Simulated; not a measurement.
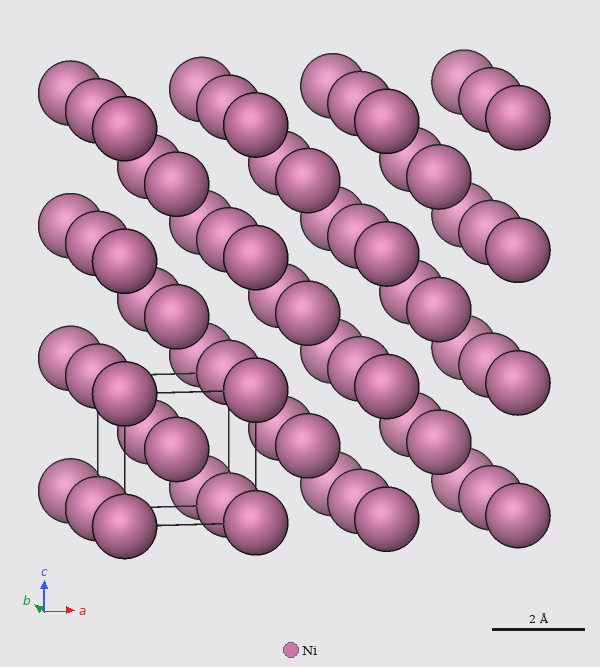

This is a symmetric starting cell of Ni (made from another compound by putting Ni in place of Pd). The picture is a spheres-only view of the conventional cell (2 times the calculation's cell), repeated 3 × 2 × 3 with one cell outlined, seen slightly off an axis. Lengths and directions refer to the drawn axes.

The calculation used DFT PBE, scalar-relativistic, plane waves, PAW. (plane-wave cutoff 420 eV; k-point mesh 20 × 20 × 20; occupations gaussian; smearing width 0.1 eV; collinear spin)

The variant: All lengths are scaled by +3.4 % (volume +10.4 %), the atoms keeping their fractional coordinates. No relaxation follows. The starting cell wasn't computed here and needn't be at equilibrium, so pressure and forces aren't due to the change alone.

Question: What does the calculation give for the changed structure?

Answer: The pressure is −25.8 GPa (not all of it need come from the change, since the unchanged cell can be under pressure at this level too). All forces vanish by symmetry. Some distances before and after: Ni–Ni 2.941 → 3.040 Å, Ni–Ni 2.547 → 2.633 Å. The space group stays Im-3m (No. 229).

The changed structure in the same view:

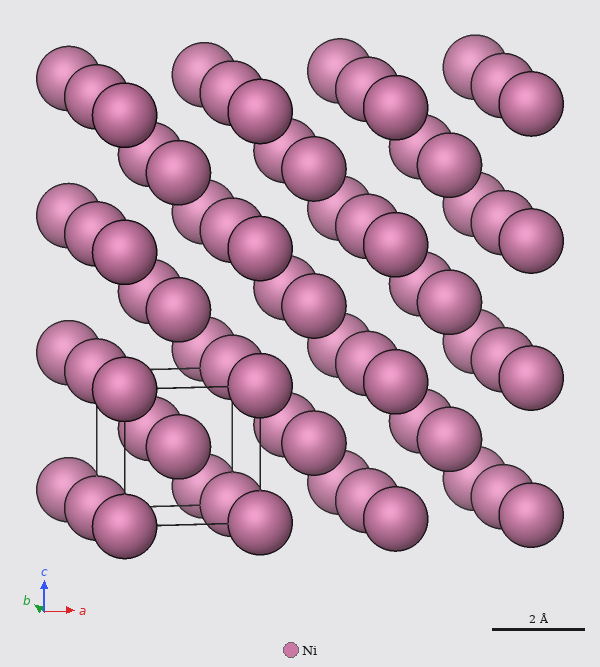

The PBE single point behind this took 11 s of wall time on one thread (processor not recorded). Command: `dft run input.yaml --threads 1 --pin off --max-ram 1331MiB --backend cpu --events-out ev --progress --plain --runs-dir out`. The program was a development build.
